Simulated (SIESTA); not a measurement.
## Energy of MgS along an even scaling of the cell

System: MgS (2 atoms in the cell).
Method: Kohn-Sham DFT of a periodic cell, PBE, PseudoDojo 0.4 standard, converted to PSML, no spin polarisation (SIESTA 5.4.2).

The 7 runs differ only in the geometry, by an even scaling of the cell at fixed fractional positions. The structure derives from a Materials Project entry.

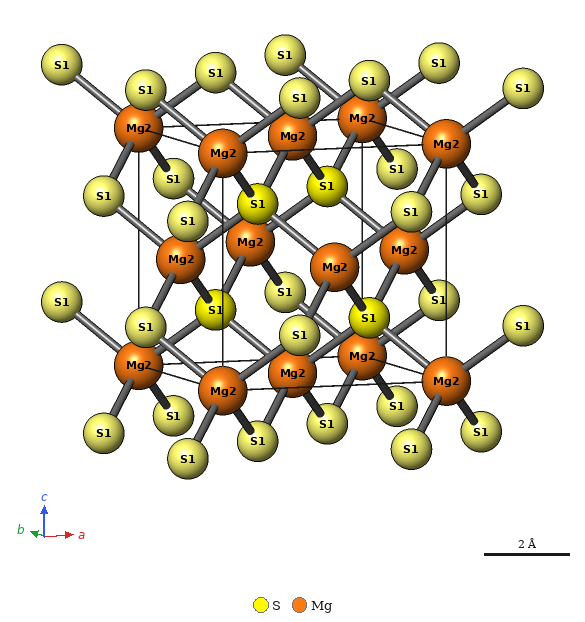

Figure 1. The structure of run 4 (ball-and-stick view of the cell 4 times as large as that of the calculation, set on its symmetry axes, seen slightly off an axis; neighbours outside the cell are drawn fainter; atoms are numbered from 1 in the order of the input).

**Input of run 4**
```
SystemName                      MgS
SystemLabel                     MgS
NumberOfSpecies                 2
NumberOfAtoms                   2
%block ChemicalSpeciesLabel
  1  16 S
  2  12 Mg
%endblock ChemicalSpeciesLabel

LatticeConstant                 1.0 Ang
%block LatticeVectors
     0.0000000000     2.8331200468     2.8331200468
     2.8331200468     0.0000000000     2.8331200468
     2.8331200468     2.8331200468     0.0000000000
%endblock LatticeVectors
AtomicCoordinatesFormat         Fractional
%block AtomicCoordinatesAndAtomicSpecies
     0.2500000000     0.2500000000     0.2500000000  1  S
     0.0000000000     0.0000000000     0.0000000000  2  Mg
%endblock AtomicCoordinatesAndAtomicSpecies

%block kgrid.MonkhorstPack
    8   0   0  0.0
    0   8   0  0.0
    0   0   8  0.0
%endblock kgrid.MonkhorstPack
XC.Functional                   GGA
XC.Authors                      PBE
PAO.BasisSize                   DZP
PAO.EnergyShift                 0.003 Ry
Mesh.Cutoff                     800 Ry
OccupationFunction              FD
ElectronicTemperature           0.05 eV
MaxSCFIterations                120
SCF.MustConverge                false
SCF.Mixer.Method                Pulay
SCF.Mixer.Weight                0.25
SCF.Mixer.History               8
SCF.DM.Tolerance                5.0e-05
SCF.H.Tolerance                 1.0e-03 eV
WriteForces                     true
Charge.Mulliken                 end
Charge.Hirshfeld                end
Charge.Voronoi                  end
SaveRho                         true
SaveElectrostaticPotential      true
%block PAO.Basis
  Mg 4
  n=2 0 2
    2.604 0.000
  n=3 0 2
    8.245 0.000
  n=2 1 2
    2.943 0.000
  n=3 1 1
    8.245
%endblock PAO.Basis
```

Command:
```bash
siesta MgS.fdf > MgS.out 2>&1
```

Run 6 has the same physical settings and fractional positions; its lattice vectors (Å) are:
```
   0.000000    2.870402    2.870402
   2.870402    0.000000    2.870402
   2.870402    2.870402    0.000000
```

**Results, with one run withheld**

| run | volume per atom (Å³) | free energy per atom, from the lowest run given (meV) | pressure (GPa) | gap on the mesh (eV) |
| --- | --- | --- | --- | --- |
| 1 | 21.376 | 48.68 | 7.01 | 3.70 |
| 2 | 21.831 | 31.03 | 5.45 | 3.59 |
| 3 | 22.285 | 17.65 | 4.00 | 3.49 |
| 4 | 22.740 | 8.22 | 2.66 | 3.39 |
| 5 | 23.195 | 2.39 | 1.48 | 3.30 |
| 6 | 23.650 | ? | ? | ? |
| 7 | 24.105 | 0.00 | −0.57 | 3.11 |

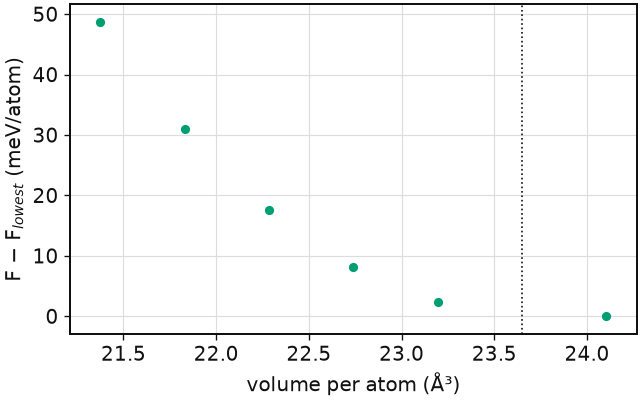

Figure 2. Free energy per atom of the runs given; the dotted line marks run 6.

Fit the runs given and predict run 6.

A cubic polynomial in V^(−2/3) (the Birch–Murnaghan form), fitted to the 6 runs given, misses them by at most 0.03 meV per atom. With x = V^(−2/3) − 0.12525 Å⁻², it reads F = 11.531 + 5362.4 x + 5.985e+05 x² + 2.2329e+05 x³ (meV per atom). At run 6 it gives −0.28 meV per atom, and the run itself gives −0.24. The slope of the fit gives a pressure −dF/dV of 0.40 GPa there, and the run prints 0.42 GPa. The fit has its minimum at 23.830 Å³ per atom, where V d²F/dV² gives 51.9 GPa: the bulk modulus at this level, since symmetry fixes the shape and the positions. The gap on the mesh goes, without turning, from 3.70 eV in run 1 to 3.11 eV in run 7; run 6 has 3.20 eV. These are gaps of this functional on this mesh, which can miss the band edges; they aren't the measured gap.

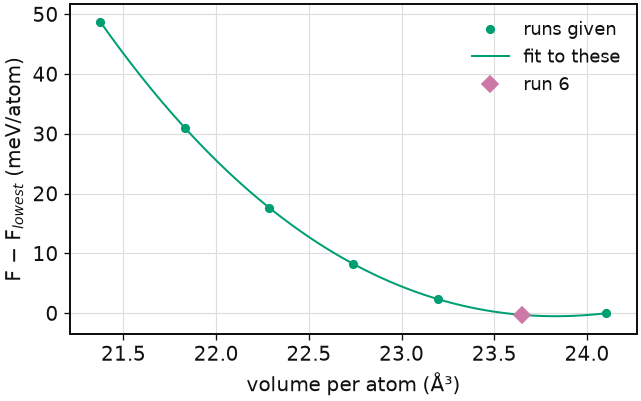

Figure 3. The fit and the withheld run.

**Some lines of the output (run 6)**
```
[...]
outcell: Cell volume (Ang**3)        :     47.2997
stepf: Fermi-Dirac step function
siesta: Etot    =     -1918.067868
siesta: FreeEng =     -1918.067868
        iscf     Eharris(eV)        E_KS(eV)     FreeEng(eV)     dDmax    Ef(eV) dHmax(eV)
siesta: E_KS(eV) =            -1918.6708
siesta: E_KS - E_eggbox =     -1918.6708
siesta: Etot    =     -1918.670770
siesta: FreeEng =     -1918.670770
siesta:         Fermi =      -4.838117
siesta: Cell volume =         47.299687 Ang**3
    Orbital volume contribution        =           1.628222 eV
```

Notes: Points of doubt noted for this run: mulliken charges of long orbitals. With a small basis of atomic orbitals these values can differ much from converged plane-wave results.

Time and hardware: 7 timed runs behind this (PBE single point; inputs of 2 atoms) took 30 to 35 s of wall time each (median 32 s), on one thread of Intel Xeon Platinum 8259CL (Skylake/Cascade Lake). The hosts were shared with other jobs.
